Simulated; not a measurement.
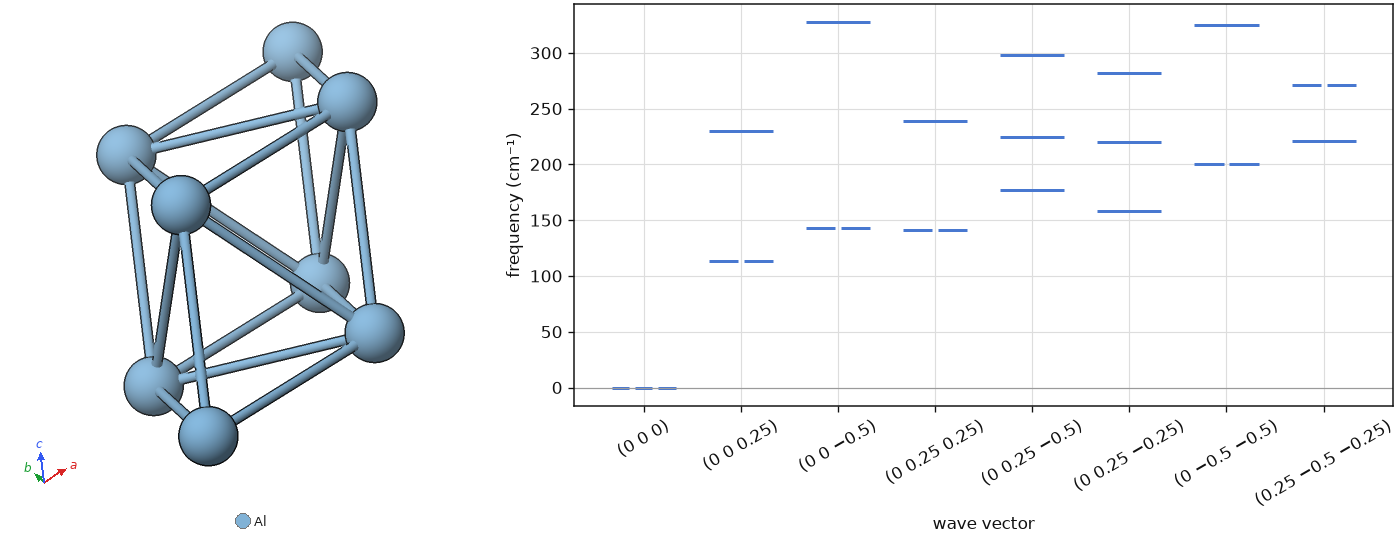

Phonon frequencies at several wave vectors (in fractions of the reciprocal vectors of the given cell) for Al, space group Fm-3m (No. 225). Imaginary frequencies are drawn as negative. The cell is drawn beside the plot.

No frequency is imaginary, so the structure is stable to these displacements at the wave vectors computed. The highest mode among the wave vectors computed lies at 327.3 cm⁻¹, at (0 0 −0.5).

Computed with an electronic-structure code: harmonic phonon frequencies at the irreducible points of a q mesh with atoms at rest in the given cell, q in fractions of the reciprocal cell vectors, no long-range term at q = 0, imaginary frequencies are negative, the first points where there are many; plane waves with PAW datasets. Level: PBEsol, no spin polarisation.

```csv
setting,value
wave cutoff,420 eV
k mesh,20×20×20
occupations,Fermi–Dirac
smearing width,0.15 eV
pressure,0 GPa
phonon method,linear response
q mesh,4×4×4
```

The given structure:
```yaml
crystal:
  lattice:
    - [0.00000, 2.00823, 2.00823]
    - [2.00823, 0.00000, 2.00823]
    - [2.00823, 2.00823, 0.00000]
  atoms:
    - { symbol: Al, position: [0.00000, 0.00000, 0.00000] }
```

Note: levels loosely converged; metal sensitive to the k mesh.

Input of the run:
```
crystal:
  lattice:
    - [0.0, 2.0082313909, 2.0082313909]
    - [2.0082313909, 0.0, 2.0082313909]
    - [2.0082313909, 2.0082313909, 0.0]
  atoms:
    - { symbol: Al, position: [0.0, 0.0, 0.0] }
basis:
  ecutwfc: 420
kpoints:
  mp_grid: { grid: [20, 20, 20] }
hamiltonian:
  xc: pbesol
scf:
  occupations: { method: fermi_dirac, width: 0.15 }
output:
  eigenvalues: true
phonons:
  method: dfpt
  qmesh: [4, 4, 4]
  temperatures: { t_max: 1000, t_step: 100 }
  qpath:
    path:
      - [[0.0, 0.0, 0.0], [0.5, 0.0, 0.5], [0.625, 0.25, 0.625]]
      - [[0.375, 0.375, 0.75], [0.0, 0.0, 0.0], [0.5, 0.5, 0.5], [0.5, 0.25, 0.75], [0.5, 0.0, 0.5]]
    npoints: 8
  electrical_resistivity: { temperatures: [100, 200, 300, 500] }
  superconductivity: {}
```

The PBEsol phonon run behind this needed 3.5 min of wall time on 2 threads (processor not recorded). The program was a development build.
